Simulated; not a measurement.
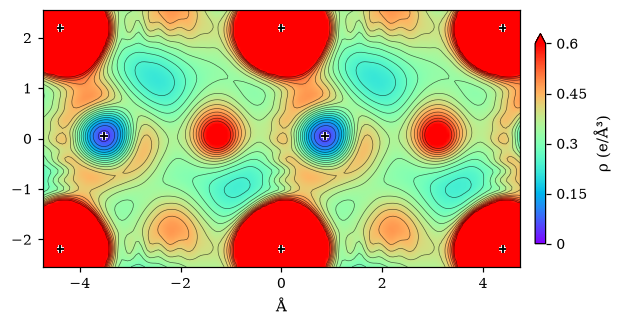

The valence electron density on a plane through atoms (crosses mark nuclei in the plane).

Method: Kohn-Sham DFT of a periodic cell, PBEsol, built-in PAW.

Candidates:
A. Co3Mo, a = 5.12 Å, b = 5.12 Å, c = 4.11 Å, α = 90.00°, β = 90.00°, γ = 120.00°. Space group P6₃/mmc; computed pressure about −14 GPa in this cell; the program warned that a starting moment wasn't kept; spin-polarised.
B. CoSi, a = 4.39 Å, b = 4.39 Å, c = 4.39 Å, α = 90.00°, β = 90.00°, γ = 90.00°. Space group P2₁3; the program warned that a starting moment wasn't kept; spin-polarised, but the moments vanished.
C. TaSi2, a = 4.78 Å, b = 4.78 Å, c = 6.57 Å, α = 90.00°, β = 90.00°, γ = 120.00°. Space group P6₄22; computed pressure about −2 GPa in this cell.

**Which system is this?**

Candidate B: CoSi on the (100) plane of the conventional cell, which holds Co and Si. Co–Si (2.31 Å): ρ is about 0.49 e/Å³ halfway. Co–Si (2.40 Å): ρ at the midpoint is about 0.43 e/Å³.

Wall time of the runs: PBEsol single point (2 runs, 8 to 9 atoms), 1.3 to 5.9 s each on 4 threads of AMD EPYC 9R45 (Zen 5); PBEsol cell relaxation (8 atoms), 69 s on 4 threads of Intel Xeon Platinum 8259CL (Skylake/Cascade Lake). This isn't a like-for-like benchmark. The hosts were shared with other jobs. The program was a development build.
